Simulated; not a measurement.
## Electronic structure of CdS in real space

```yaml
crystal:
  lattice:
    - [5.22861, 0.00000, 0.00000]
    - [0.00000, 5.22861, 0.00000]
    - [0.00000, 0.00000, 5.22861]
  atoms:
    - { symbol: Cd, position: [0.00000, 0.00000, 0.00000] }
    - { symbol: Cd, position: [0.50000, 0.50000, 0.00000] }
    - { symbol: Cd, position: [0.50000, 0.00000, 0.50000] }
    - { symbol: Cd, position: [0.00000, 0.50000, 0.50000] }
    - { symbol: S, position: [0.50000, 0.00000, 0.00000] }
    - { symbol: S, position: [0.00000, 0.50000, 0.00000] }
    - { symbol: S, position: [0.00000, 0.00000, 0.50000] }
    - { symbol: S, position: [0.50000, 0.50000, 0.50000] }
```

Space group Fm-3m; a cell that goes back to a database of computed crystals (as listed there, or changed since), not necessarily the ambient phase; computed pressure about 10 GPa in this cell.

Method: DFT, PBEsol, PAW with the program's default frozen-core files, scalar-relativistic; relaxation of cell and atoms.

The density is the valence pseudo-density of a PAW calculation; it isn't the true density close to the nuclei.

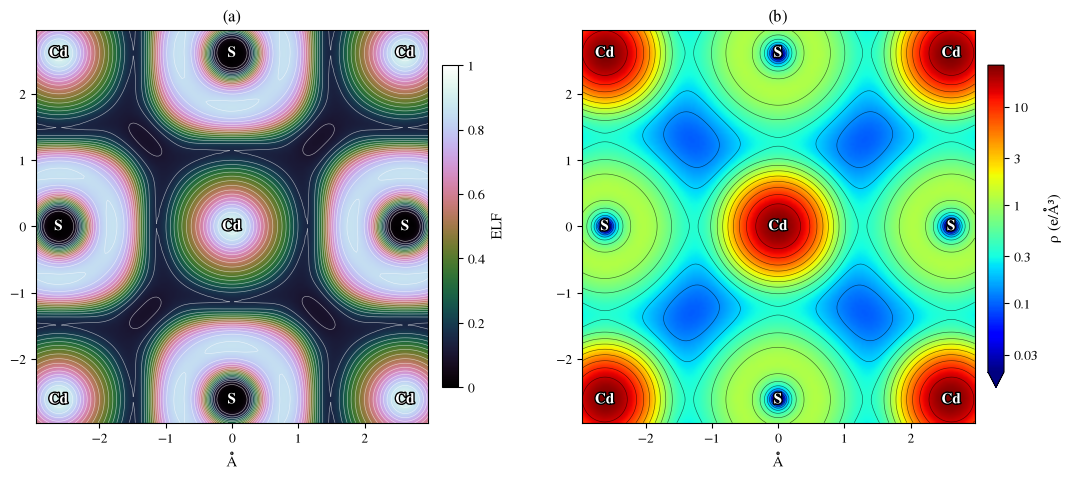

Figure 1. (a) ELF; (b) valence charge density (pseudo) on the (001) plane of the conventional cell.

Read the bonding off the picture.

Answer.
- The section cuts through Cd and S sites.
- Cd–S (2.61 Å): ρ is about 0.35 e/Å³ halfway; the ELF peaks at about 0.85 in the valence shell of S, 0.8 Å from its nucleus, and drops to about 0.15 between the two atoms.
- Between the atoms the lowest density in this plane is 0.1 e/Å³.
- The features right at Cd lie inside the PAW spheres, where the map follows smoothed inner orbitals and isn't to be read closely.

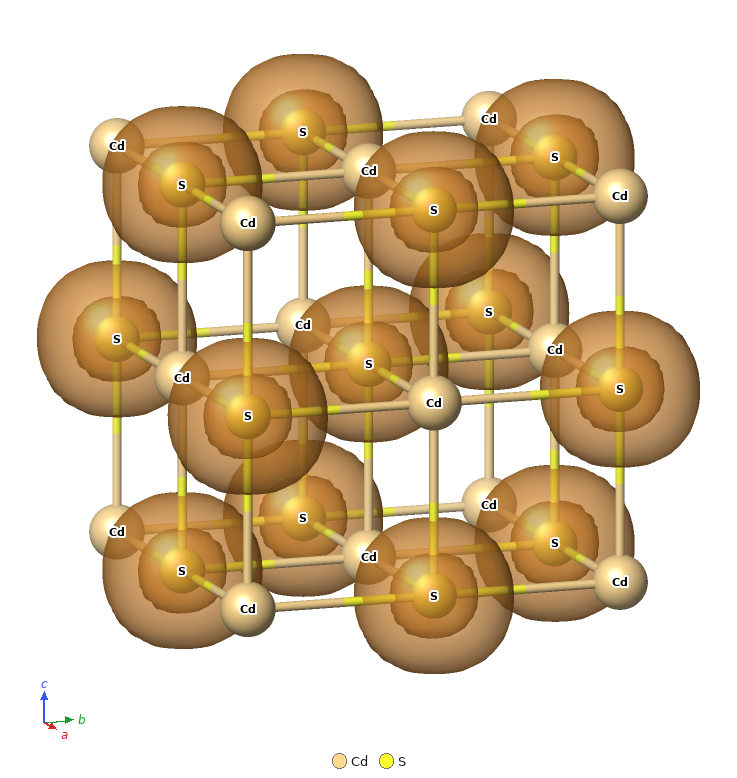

Figure 2. Isosurface of the ELF at 0.75 (orange), seen slightly off an axis. Core shells and regions of very low density are left out. Sticks mark near contacts.

Describe the localisation domains.

Answer. At this value the surface marks out four regions wrapped around S (the valence shell of each), counted in one cell of 8 atoms. Regions shared between cells count once.

Timing: the PBEsol relaxation behind this (2 atoms in its input) took 24 s of wall time on one thread of Arm Neoverse V2, with a peak memory of 0.38 GiB. The command was `dft run input.yaml --threads 1 --pin off --max-ram 3072MiB --backend cpu --events-out ev --progress --plain --runs-dir out`. The host was shared with other jobs. The program was a development build.
